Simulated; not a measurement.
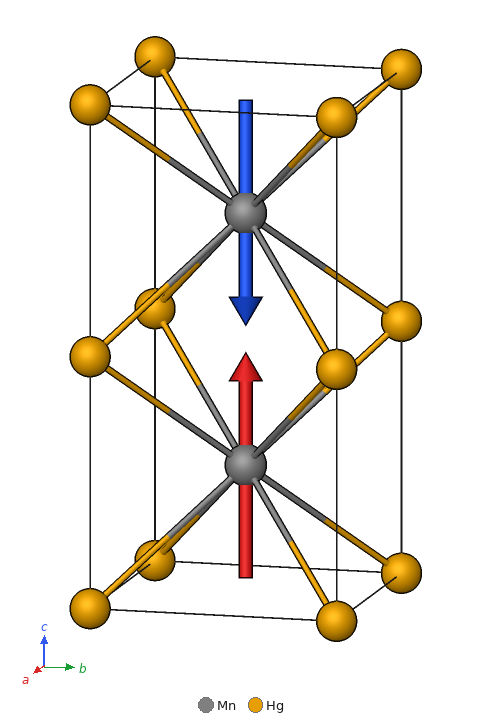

The image is a ball-and-stick drawing of a crystal, viewed slightly off an axis. The lines enclose the simulation cell; boundary atoms appear with their images. Arrows are the site magnetic moments above 0.25 μB; longer means larger, and red and blue are up and down (without spin-orbit coupling the axis itself is arbitrary).

This is the state reached for MnHg. Results below were computed with an electronic-structure code, DFT PBE, scalar-relativistic, plane waves, PAW; the settings were a 420 eV plane-wave basis, 10×10×5 k-mesh, Gaussian smearing of 0.05 eV, collinear spins.

Question: How are the moments ordered?

Answer: Antiferromagnetic (within this cell). Site moments: 1 Mn +3.9 μB and 1 Mn −3.9 μB. The net spin moment of the whole cell is 0.0 μB.

Its origin is a structure as deposited in the Crystallography Open Database. Earlier steps of the study, as a rule a relaxation of our own, may have changed the cell and positions, so they can lie some per cent off the listed ones. It went into a calculation with the program.

Run time: the PBE single point behind this (4 atoms in its input) took 11 s (wall time) on 4 threads of Arm Neoverse V1, with a peak memory of 0.59 GiB. Command: `dft run input.yaml --threads 4 --pin off --max-ram 9216MiB --backend cpu --events-out ev --progress --plain --runs-dir out`. The host was shared with other jobs. The program was a development build.
